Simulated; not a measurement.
MoSe2: single-point calculation

The run: single-point calculation of MoSe2 (P6₃/mmc, 6 atoms in the cell). Method and program: DFT LDA+D3(BJ), scalar-relativistic, plane waves, PAW, PAW set soft_1, no spin polarisation.

The structure derives from an entry of the Crystallography Open Database. Figures and captions count atoms from 1; the log counts them from 0 in places.

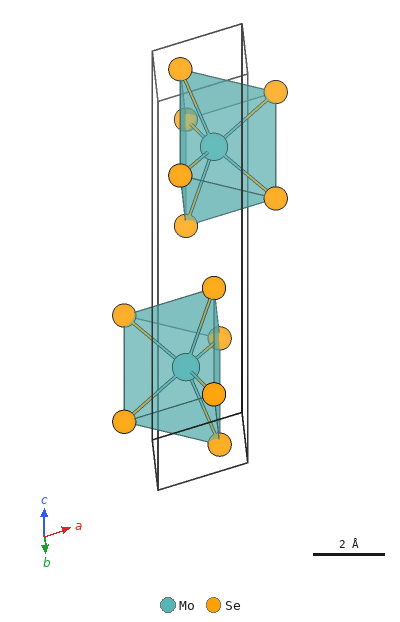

Figure 1. The input geometry (polyhedral view of the cell of the calculation, seen at an oblique angle; polyhedra are completed across the faces of the cell).

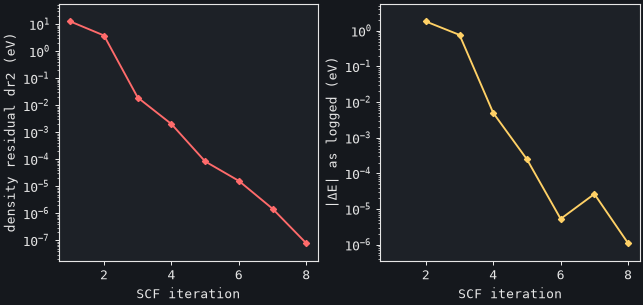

Figure 2. Convergence of the self-consistent field: density residual dr2 and size of the energy change against the SCF iteration. The residual falls at every step.

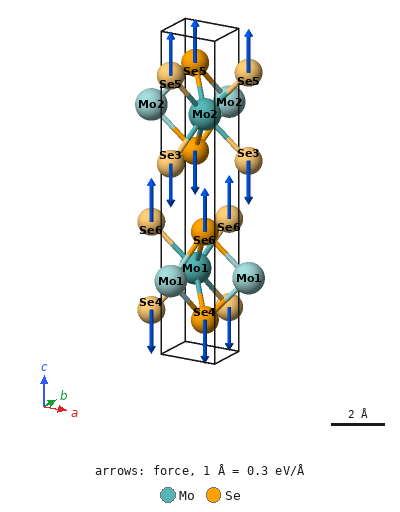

Figure 3. Forces on the atoms as blue arrows (ball-and-stick view of the cell of the calculation, seen slightly off an axis; neighbours outside the cell are drawn fainter; atoms are numbered from 1 in the order of the input). The largest act on all 4 Se atoms (0.51 eV/Å). The geometry is not a stationary point of this energy.

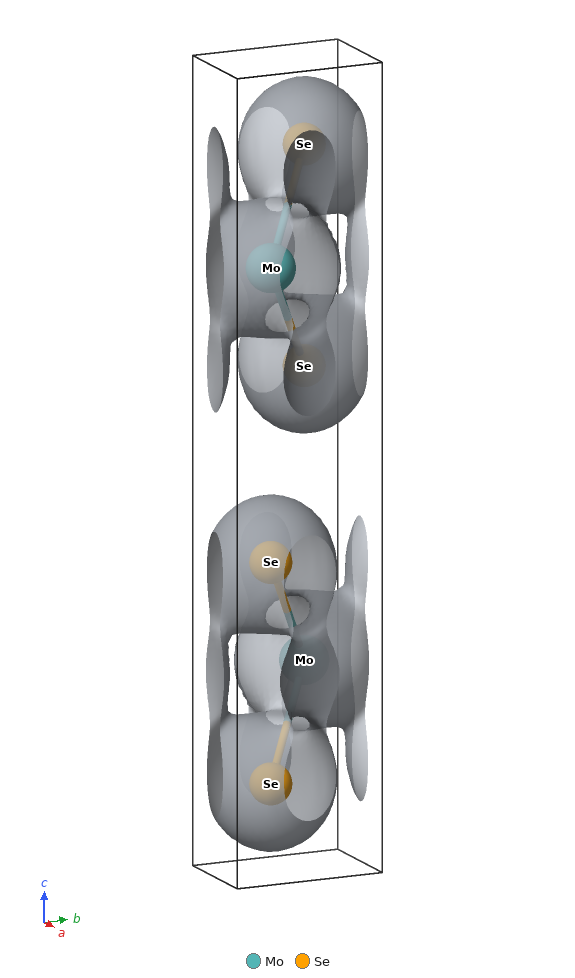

Figure 4. Isosurface of the valence pseudo-density at 0.5 e/Å³ (grey), seen slightly off an axis. Sticks mark near contacts. The outline is the cell set on symmetry axes. At this value the density is joined into sheets; it holds about 85 % of the electrons treated as valence (semicore included). On the grid the lowest density along these lines, outside the cores, is 0.6 e/Å³ (Mo–Se, 2.45 Å). The plotted fields are those of the smooth pseudo-waves, so they aren't physical inside the PAW spheres.

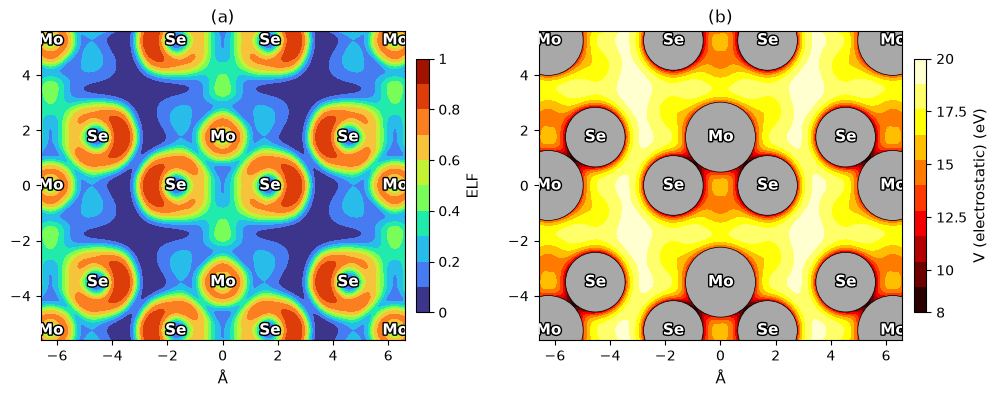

Figure 5. (a) electron localisation function; (b) electrostatic potential (local pseudopotential plus Hartree) felt by an electron on the (110) plane of the conventional cell. Grey discs, where drawn, cover atomic cores. The section cuts through Mo and Se sites. Mo–Se (2.45 Å): the ELF is about 0.45 at the midpoint. The strong features right at Mo lie inside the PAW spheres (semicore, d or f shells) and say nothing about bonding. Outside the cores the potential energy rises away from the atoms and is highest about 2.2 Å from the nearest atoms; outside the discs it spans about 11 eV, and its zero is arbitrary.

These pictures come from the run below.

### Input file
```yaml
crystal:
  lattice:
    - [3.0339482538, 0.0, 0.0]
    - [-1.5169741269, 2.6274762616, 0.0]
    - [0.0, 0.0, 12.4822699059]
  atoms:
    - { symbol: Mo, position: [0.3333333333, 0.6666666667, 0.25] }
    - { symbol: Mo, position: [0.6666666667, 0.3333333333, 0.75] }
    - { symbol: Se, position: [0.3333333333, 0.6666666667, 0.6133208416] }
    - { symbol: Se, position: [0.6666666667, 0.3333333333, 0.1133208416] }
    - { symbol: Se, position: [0.3333333333, 0.6666666667, 0.8866791584] }
    - { symbol: Se, position: [0.6666666667, 0.3333333333, 0.3866791584] }
basis:
  ecutwfc: 420
kpoints:
  mp_grid: { grid: [15, 15, 4] }
hamiltonian:
  xc: lda
  pseudopotentials: { kind: paw, paw: { folder: soft_1 } }
  dispersion: d3bj
scf:
  occupations: { method: gaussian, width: 0.05 }
output:
  forces: true
  stress: true
  eigenvalues: true
  write_density: true
  write_potential: true
  elf: true
  volumetric_format: npy
```

Launch command:
```bash
dft run input.yaml --threads 2 --pin off --max-ram 4096MiB --backend cpu --events-out ev --progress --plain --runs-dir out
```

### What the program printed
```
Warning: [file] the record states the generating functional pbe (its physics header spells it `PBE`), which answers neither for hamiltonian.xc's functional nor for the lda family's — results may be inconsistent (PPs are generated against a specific XC)
Warning: [file] the record states the generating functional pbe (its physics header spells it `PBE`), which answers neither for hamiltonian.xc's functional nor for the lda family's — results may be inconsistent (PPs are generated against a specific XC)
Warning: the engine holds no damping parameters fitted to this dispersion correction and functional, so the run takes those fitted to pbe (hamiltonian.dispersion, under Limitations)
Engine: dft, aarch64-unknown-linux-gnu
Pseudopotentials: kind: paw
Pseudopotential: Mo, paw, valence charge 14, recommended cutoff 420 eV (normal), [file]
Pseudopotential: Se, paw, valence charge 16, recommended cutoff 420 eV (normal), [file]
Functional definition: SPW92
  exchange = slater_x
  correlation = pw_c
Crystal: 6 atoms, lattice volume = 99.504 Å³
Basis set: ecut = 420 eV, 1913 PW (Γ)
Bands: 56, of which v1, the nominal top of the filled ones, is band 46 counted from 1 (45 counted from 0)
Symmetry: 24 space group operations
Space group: P63/mmc (ITA 194), of the structure as read, at distance tolerance 4.6e-5 Å
k-points: 81 of 900
Non-local potential: Mo, projectors of the file, l = 0: 3, l = 1: 2, l = 2: 2, l = 3: 1
Non-local potential: Se, projectors of the file, l = 0: 2, l = 1: 2, l = 2: 3, l = 3: 1
PAW form: soft (Blöchl's): semilocal exchange-correlation on the pseudo side does not see the compensation charge
PAW frozen core: Mo, regenerated for the run's functional, and the local potential with it (the file was generated under x = pbe(κ = 0.804, μ = 0.2195149727645171), c = pbe(β = 0.06672455060314922))
PAW frozen core: Se, regenerated for the run's functional, and the local potential with it (the file was generated under x = pbe(κ = 0.804, μ = 0.2195149727645171), c = pbe(β = 0.06672455060314922))
PAW one-centre angular grid: Mo, 590 points (default); XC on 64 Gauss nodes
PAW one-centre angular grid: Se, 590 points (default); XC on 64 Gauss nodes
Initial density: superposition of atomic densities (chi_scale 0.1, normalization cell, long waves kept (reshape's long-wave potential 0.09 eV rms))
Initial wavefunctions: pseudopotential atomic-orbital guess
Functional: x = slater, c = lda
SCF iter   1: F=—  HF=-31228.277192 eV  |F-HF|=—  |Δ(HF+E_count)|=         —  Δρ=5.26e-2  dr2=1.27e1  ethr=3.10e-3  ⟨swp⟩=6.7  Hψ=16809  notcnv=0  defer=1
preconditioner: auto → Resta (q_TF=auto, 2.693 Å⁻¹)  ε∞=6.4  [insulator: Δε(μ)=0.539 eV  Ē_g=9.582 eV  σ=0.050 eV  W_gap=1.00  n_scr=40 (ndim 8)  ℏωp=22.3 eV  f_vac=0.000  D(μ)=0.00/eV (n_scr^D=0)  ε∞_Penn≈6.4]
SCF iter   2: F=—  HF=-31226.450595 eV  |F-HF|=—  |Δ(HF+E_count)|=    1.83e0  Δρ=2.91e-2  dr2=3.84e0  ethr=3.10e-3  ⟨swp⟩=2.9  Hψ=6839  notcnv=0  defer=177
SCF iter   3: F=—  HF=-31225.682337 eV  |F-HF|=—  |Δ(HF+E_count)|=   7.68e-1  Δρ=4.51e-3  dr2=1.94e-2  ethr=3.10e-3  ⟨swp⟩=3.0  Hψ=6665  notcnv=0  defer=177
SCF iter   4: F=—  HF=-31225.677366 eV  |F-HF|=—  |Δ(HF+E_count)|=   4.97e-3  Δρ=1.00e-3  dr2=2.03e-3  ethr=2.11e-5  ⟨swp⟩=2.0  Hψ=7298  notcnv=0  defer=176
SCF iter   5: F=—  HF=-31225.677118 eV  |F-HF|=—  |Δ(HF+E_count)|=   2.48e-4  Δρ=3.19e-4  dr2=8.40e-5  ethr=2.20e-6  ⟨swp⟩=2.4  Hψ=6757  notcnv=0  defer=176
SCF iter   6: F=—  HF=-31225.677113 eV  |F-HF|=—  |Δ(HF+E_count)|=   5.31e-6  Δρ=1.03e-4  dr2=1.60e-5  ethr=9.13e-8  ⟨swp⟩=2.0  Hψ=7919  notcnv=0  defer=176
SCF iter   7: F=—  HF=-31225.677086 eV  |F-HF|=—  |Δ(HF+E_count)|=   2.65e-5  Δρ=4.65e-5  dr2=1.49e-6  ethr=1.74e-8  ⟨swp⟩=2.0  Hψ=7924  notcnv=0  defer=176
SCF iter   8: F=-31225.677088 eV  HF=-31225.677087 eV  |F-HF|=3.44e-8  |Δ(HF+E_count)|=   1.10e-6  Δρ=9.25e-6  dr2=7.86e-8  ethr=1.09e-10  ⟨swp⟩=14.3  Hψ=34793  notcnv=0
SCF 1 converged in 8 iterations: F = -31225.677088 eV  dr2 = 7.86e-8
  greatest PAW one-centre occupation: 1.000 electrons in one spin orbital (limit 2), on the Se atom at site 5 (counted from 0), in its partial waves of l = 2
SCF converged after 8 iterations
Free energy (F): -31225.677088 eV
Harris-Foulkes:  -31225.677087 eV  (|F-HF|=3.44e-8)
Internal energy: -31225.677088 eV  (E = F + TS)
E sigma→0 (E₀):  -31225.677088 eV
Fermi energy:    15.526625 eV
--- Per-component energies (eV) ---
  E_band       = -1370.885223
  E_kinetic    = 1317.294829
  E_local      = -11105.641950  (includes V_loc(G=0)·N_el)
  E_nonlocal   = -1093.394167
  E_hartree    = 5715.450557
  E_xc         = -701.728121
  E_vxc        = -816.880670  (∫ρ·V_xc dr)
  E_paw        = -14383.392024  (= ΣΔE_a)
  E_vpaw       = -1103.164004  (= ΣTr[D̂ρ^β])
  E_aug_tail   = -0.001385  (compensation charges beyond the density's cutoff)
  E_ewald      = -10980.646510
  E_disp       = -3.433387  (pairwise vdW)
  E_core_change = 9.815071  (= ΣΔE_core)
  E_smearing   = -0.000000  (= −TS)
  E_closure    = -0.000000  (closes the sum)
  Σ components = -31225.677088   (vs F -31225.677088, Δ=0.00e0)
--- Forces (eV/Å), atoms counted from 1 ---
  atom   1  Mo    -0.00000000     0.00000000     0.00000000
  atom   2  Mo    -0.00000000    -0.00000000    -0.00000000
  atom   3  Se     0.00000000     0.00000000    -0.51074650
  atom   4  Se     0.00000000    -0.00000000    -0.51074650
  atom   5  Se    -0.00000000     0.00000000     0.51074650
  atom   6  Se     0.00000000    -0.00000000     0.51074650
  max |Σ_I F_I| component: 1.16e-17 eV/Å
--- Stress (GPa, compression-positive) ---
       18.817594      -0.000000      -0.000000
       -0.000000      18.817594      -0.000000
       -0.000000      -0.000000       4.541444
  P = ⅓ Tr σ = 14.0589 GPa (140.589 kbar)
--- Band table (eV; the first three rows and the last of 81) ---
  k-point 0: bands = ["-45.3640", "-45.3640", "-32.5963", "-32.5963", "-32.5961", "-32.5961", "-32.5959", "-32.5959", "-32.5957", "-32.5957", "-32.5607", "-32.5607", "-32.5597", "-32.5597", "-32.5595", "-32.5595", "-32.5586", "-32.5586", "-32.5506", "-32.5496", "-32.5490", "-32.5481", "-19.7950", "-19.7948", "-19.2464", "-19.2464", "-19.2464", "-19.2464", "-0.6455", "-0.0609", "0.2712", "1.1133", "7.8608", "9.5451", "10.7643", "13.1609", "13.1609", "13.1788", "13.1788", "13.2261", "14.4055", "14.4055", "14.4426", "14.4727", "14.4727", "15.0942", "18.7310", "18.7310", "18.8108", "18.8108", "18.8702", "18.8702", "19.1637", "19.1637", "22.3069", "22.6086"]
  k-point 1: bands = ["-45.3640", "-45.3640", "-32.5963", "-32.5963", "-32.5962", "-32.5962", "-32.5958", "-32.5958", "-32.5957", "-32.5957", "-32.5606", "-32.5606", "-32.5600", "-32.5600", "-32.5592", "-32.5592", "-32.5586", "-32.5586", "-32.5505", "-32.5499", "-32.5488", "-32.5482", "-19.7949", "-19.7948", "-19.2464", "-19.2464", "-19.2464", "-19.2464", "-0.5965", "-0.2374", "0.4827", "1.0237", "8.0254", "9.1082", "11.2701", "12.8574", "13.1634", "13.1634", "13.1761", "13.1761", "14.4153", "14.4153", "14.4628", "14.4628", "14.6285", "15.0440", "18.7327", "18.7327", "18.7719", "18.7719", "18.9400", "18.9400", "19.1303", "19.1303", "22.3646", "22.5756"]
  k-point 2: bands = ["-45.3640", "-45.3640", "-32.5962", "-32.5962", "-32.5962", "-32.5962", "-32.5958", "-32.5958", "-32.5958", "-32.5958", "-32.5604", "-32.5604", "-32.5604", "-32.5604", "-32.5589", "-32.5589", "-32.5589", "-32.5589", "-32.5502", "-32.5502", "-32.5484", "-32.5484", "-19.7949", "-19.7949", "-19.2464", "-19.2464", "-19.2464", "-19.2464", "-0.4541", "-0.4541", "0.7876", "0.7876", "8.4792", "8.4792", "12.1012", "12.1012", "13.1697", "13.1697", "13.1697", "13.1697", "14.4390", "14.4390", "14.4390", "14.4390", "14.8865", "14.8865", "18.7426", "18.7426", "18.7426", "18.7426", "19.0443", "19.0443", "19.0443", "19.0443", "22.4823", "22.4823"]
  k-point 80: bands = ["-45.2848", "-45.2848", "-32.5912", "-32.5912", "-32.5893", "-32.5893", "-32.5890", "-32.5890", "-32.5888", "-32.5888", "-32.5646", "-32.5646", "-32.5636", "-32.5636", "-32.5621", "-32.5621", "-32.5606", "-32.5606", "-32.5440", "-32.5440", "-32.5416", "-32.5416", "-19.6974", "-19.6974", "-19.6370", "-19.6370", "-19.6351", "-19.6351", "2.6266", "2.6266", "2.8836", "2.8836", "8.9617", "8.9617", "9.5000", "9.5000", "10.2968", "10.2968", "10.7332", "10.7332", "12.0529", "12.0529", "12.3198", "12.3198", "14.9165", "14.9165", "17.1245", "17.1245", "17.4306", "17.4306", "18.6163", "18.6163", "20.2531", "20.2531", "22.5328", "22.5328"]
```

### Summary

| quantity | value |
| --- | --- |
| outcome | converged |
| space group (tolerance 0.01 Å) | P6₃/mmc (194) |
| electrons treated | 92 |
| free energy | −31225.6771 eV |
| Fermi energy | 15.527 eV |
| gap on the k-point mesh | 0.57 eV |
| pressure | 14.06 GPa |
| largest force (length of the vector) | 0.511 eV/Å |
| hardware | 2 threads of Arm Neoverse N1, 98 GiB of memory available, shared host |
| wall time | 35 s (CPU time 69 s) |
| peak memory | 0.57 GiB |

Notes on the run: the PAW datasets were made with another functional; the dispersion correction has no parameters fitted for this combination and takes those fitted for PBE.
